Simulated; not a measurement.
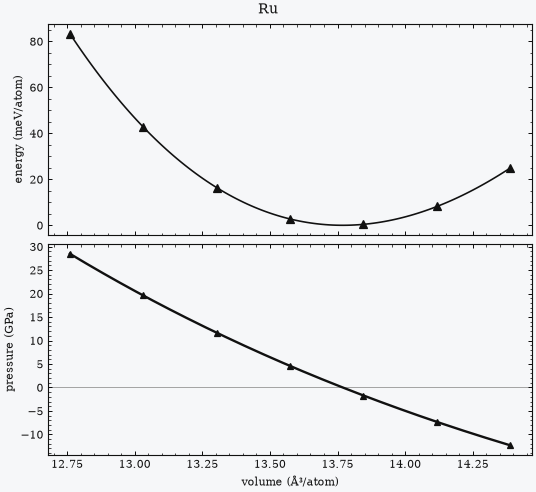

Figure. Energy and pressure against volume for Ru, space group P6_3/mmc (No. 194).

A third-order Birch–Murnaghan fit gives V0 = 13.77 Å³/atom, B0 = 312 GPa and B′ = 4.8. The energy is 83.32 meV/atom at volume 12.76 Å³/atom and 24.96 meV/atom at 14.39 Å³/atom; the lowest computed point is at volume 13.85 Å³/atom (0.42 meV/atom). The pressure falls from 28.49 GPa at volume 12.76 Å³/atom to −12.34 GPa at 14.39 Å³/atom, and changes sign near 13.77 Å³/atom.

How it was computed, with an electronic-structure code: plane-wave DFT, no spin polarisation; energies at scaled volumes of the given cell, shape and fractions fixed, counted from the fit's minimum, third-order Birch-Murnaghan fit. Level: PBE.

k mesh 11×11×6; occupations Fermi–Dirac; smearing width 0.05 eV; potentials built-in PAW; wave cutoff 420 eV; density cutoff 1680 eV.

Cell as given: a = 2.706 Å, b = 2.706 Å, c = 4.282 Å, α = 90.00°, β = 90.00°, γ = 120.00°; 2 atoms.

Caveats: shape and atomic fractions are frozen while scaling, which makes layered, chain and framework solids too stiff.

The PBE equation of state behind this (2 atoms in its input) took 6.2 s of wall time on 2 threads of Arm Neoverse V2. The host was shared, so the time is rough. The program was a development build.
